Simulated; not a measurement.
Single-point calculation of Al

- system: Al (2 atoms in the cell)
- method: DFT PBE, scalar-relativistic, plane waves, PAW, no spin polarisation

The structure was made by swapping elements on the sites of another compound; it need not be a known phase. It belongs to a series of runs on one base structure; here: Sb -> Al on all its sites. Figures and captions count atoms from 1; the log counts them from 0 in places.

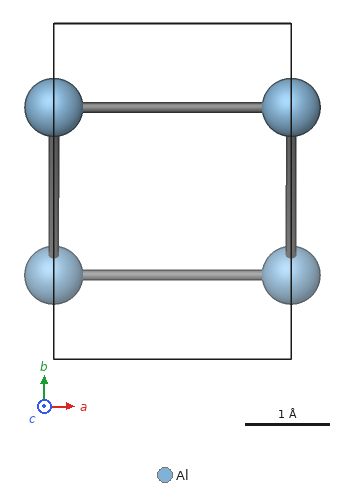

**Figure 1.** The structure (ball-and-stick view of the cell of the calculation, along the c axis; atoms are numbered from 1 in the order of the input). Near neighbours in the crystal (not all of them lie inside the picture): Al has 6 Al at 2.83 Å.

### Results in brief

```tsv
quantity	value
outcome	converged
space group (tolerance 0.01 Å)	Pm-3m (221)
electrons treated	6
free energy	−1074.1360 eV
Fermi energy	4.726 eV
gap on the k-point mesh	none (metallic)
pressure	−4.91 GPa
largest force (length of the vector)	0.002 eV/Å
hardware	1 thread of an x86-64 CPU, shared host
wall time	1 s
peak memory	0.33 GiB
```

### Input file
```yaml
crystal:
  lattice:
    - [2.8342093374, 0.0, 0.0094440298]
    - [0.0, 4.0059614289, 0.0]
    - [-0.0219972504, 0.0, 4.0047285306]
  atoms:
    - { symbol: Al, position: [1.0001822423, 0.75, 0.7499297063] }
    - { symbol: Al, position: [-0.0001822423, 0.25, 0.2500702937] }
basis:
  ecutwfc: 420
kpoints:
  mp_grid: { grid: [6, 4, 4] }
hamiltonian:
  xc: pbe
scf:
  occupations: { method: gaussian, width: 0.1 }
output:
  forces: true
  stress: true
  eigenvalues: true
```

Launched with:
```bash
dft run input.yaml --threads 1 --pin off --max-ram 1331MiB --backend cpu --events-out ev --progress --plain --runs-dir out
```

### Output
```
Engine: dft, x86_64-unknown-linux-gnu
Pseudopotentials: kind: paw
Pseudopotential: Al, paw, valence charge 3, recommended cutoff 420 eV (normal), Al.paw
Functional definition: PBE
  parameter kappa = 0.804
  parameter beta = 0.06672455060314922
  exchange = pbe_x(kappa = kappa, mu = beta*pi^2/3)
  correlation = pbe_c(beta = beta)
Crystal: 2 atoms, lattice volume = 45.469 Å³
Basis set: ecut = 420 eV, 889 PW (Γ), exchange–correlation on 40×54×54 points (8 copies of the dense FFT grid, shifted against one another)
Bands: 7, of which v1, the nominal top of the filled ones, is band 3 counted from 1 (2 counted from 0)
Symmetry: 4 space group operations
Space group: P21/m (ITA 11), of the structure as read, at distance tolerance 3.6e-5 Å
k-points: 42 of 96
Non-local potential: Al, projectors of the file, l = 0: 2, l = 1: 2, l = 2: 1
PAW form: soft (Blöchl's): semilocal exchange-correlation on the pseudo side does not see the compensation charge
PAW one-centre angular grid: Al, 110 points (default); XC on 64 Gauss nodes
Initial density: superposition of atomic densities (neutral atoms: chi_scale 0, normalization atom), corrected by the library's trained network
Initial wavefunctions: pseudopotential atomic-orbital guess
Functional: x = pbe(κ = 0.804, μ = 0.2195149727645171), c = pbe(β = 0.06672455060314922)
SCF iter   1: F=—  HF=-1074.136195 eV  |F-HF|=—  |Δ(HF+E_count)|=         —  Δρ=1.81e-3  dr2=2.27e-3  ethr=1.77e-3  ⟨swp⟩=5.4  Hψ=2562  notcnv=0
preconditioner: auto → none  [metal: Δε(μ)=0.066 eV  Ē_g=7.416 eV  σ=0.100 eV  W_gap=0.35  n_scr=4 (ndim 8)  ℏωp=13.5 eV  f_vac=0.000  D(μ)=2.26/eV (n_scr^D=18)  sad-step TF]
SCF iter   2: F=—  HF=-1074.136049 eV  |F-HF|=—  |Δ(HF+E_count)|=   1.46e-4  Δρ=1.21e-3  dr2=1.06e-3  ethr=3.78e-5  ⟨swp⟩=1.0  Hψ=633  notcnv=0
SCF iter   3: F=—  HF=-1074.135925 eV  |F-HF|=—  |Δ(HF+E_count)|=   1.24e-4  Δρ=7.33e-5  dr2=1.62e-6  ethr=1.77e-5  ⟨swp⟩=2.0  Hψ=401  notcnv=0
SCF iter   4: F=—  HF=-1074.135979 eV  |F-HF|=—  |Δ(HF+E_count)|=   5.36e-5  Δρ=1.51e-5  dr2=1.74e-7  ethr=2.69e-8  ⟨swp⟩=2.1  Hψ=418  notcnv=0
iter 5 did not close the SCF: its close was put off for the readings that it lacked (scf_convergence_deferred on its scf_iter line)
SCF iter   5: F=-1074.135979 eV  HF=-1074.135979 eV  |F-HF|=3.26e-10  |Δ(HF+E_count)|=   3.72e-8  Δρ=2.34e-6  dr2=3.54e-9  ethr=2.89e-9  ⟨swp⟩=1.5  Hψ=333  notcnv=0
SCF iter   6: F=-1074.135979 eV  HF=-1074.135979 eV  |F-HF|=5.39e-10  |Δ(HF+E_count)|=  6.97e-10  Δρ=7.55e-7  dr2=7.88e-10  ethr=5.91e-11  ⟨swp⟩=1.8  Hψ=1001  notcnv=0
SCF 1 converged in 6 iterations: F = -1074.135979 eV  dr2 = 7.88e-10
  greatest PAW one-centre occupation: 0.482 electrons in one spin orbital (limit 2), on the Al atom at site 1 (counted from 0), in its partial waves of l = 0
SCF converged after 6 iterations
Free energy (F): -1074.135979 eV
Harris-Foulkes:  -1074.135979 eV  (|F-HF|=5.39e-10)
Internal energy: -1074.124716 eV  (E = F + TS)
E sigma→0 (E₀):  -1074.130347 eV
Entropy (-TS):   -0.011263 eV (-5.631 meV/atom)
Fermi energy:    4.725533 eV
--- Per-component energies (eV) ---
  E_band       = 6.753529
  E_kinetic    = 39.156532
  E_local      = 4.572160  (includes V_loc(G=0)·N_el)
  E_nonlocal   = 21.416905
  E_hartree    = 1.146352
  E_xc         = -76.199887
  E_vxc        = -53.552871  (∫ρ·V_xc dr)
  E_paw        = -934.418381  (= ΣΔE_a)
  E_vpaw       = -7.131895  (= ΣTr[D̂ρ^β])
  E_aug_tail   = -0.000004  (compensation charges beyond the density's cutoff)
  E_ewald      = -129.798393
  E_smearing   = -0.011263  (= −TS)
  E_closure    = -0.000000  (closes the sum)
  Σ components = -1074.135979   (vs F -1074.135979, Δ=0.00e0)
--- Forces (eV/Å), atoms counted from 1 ---
  atom   1  Al     0.00059119    -0.00000000     0.00139411
  atom   2  Al    -0.00059119     0.00000000    -0.00139411
  max |Σ_I F_I| component: 2.17e-19 eV/Å
--- Stress (GPa, compression-positive) ---
       -3.072459       0.000000      -0.188389
        0.000000      -5.818672       0.000000
       -0.188389       0.000000      -5.849251
  P = ⅓ Tr σ = -4.9135 GPa (-49.135 kbar)
--- Band table (eV; the first three rows and the last of 42) ---
  k-point 0: bands = ["-4.2643", "3.9136", "4.1407", "4.1454", "7.0454", "12.2750", "12.2842"]
  k-point 1: bands = ["-3.6986", "0.6980", "4.6683", "5.8128", "8.8893", "9.9308", "10.1062"]
  k-point 2: bands = ["-2.0208", "-2.0186", "6.2503", "6.2534", "7.4902", "7.4912", "14.7530"]
  k-point 41: bands = ["3.9037", "3.9037", "4.1265", "4.1265", "4.1512", "4.1512", "7.0406"]
```

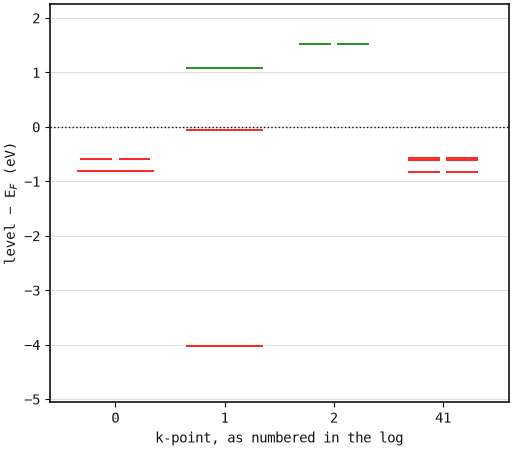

**Figure 2.** Kohn–Sham levels near the Fermi level (dotted) at the few k-points that the log prints; levels within 0.02 eV of each other stand side by side. The system is metallic on the full mesh.
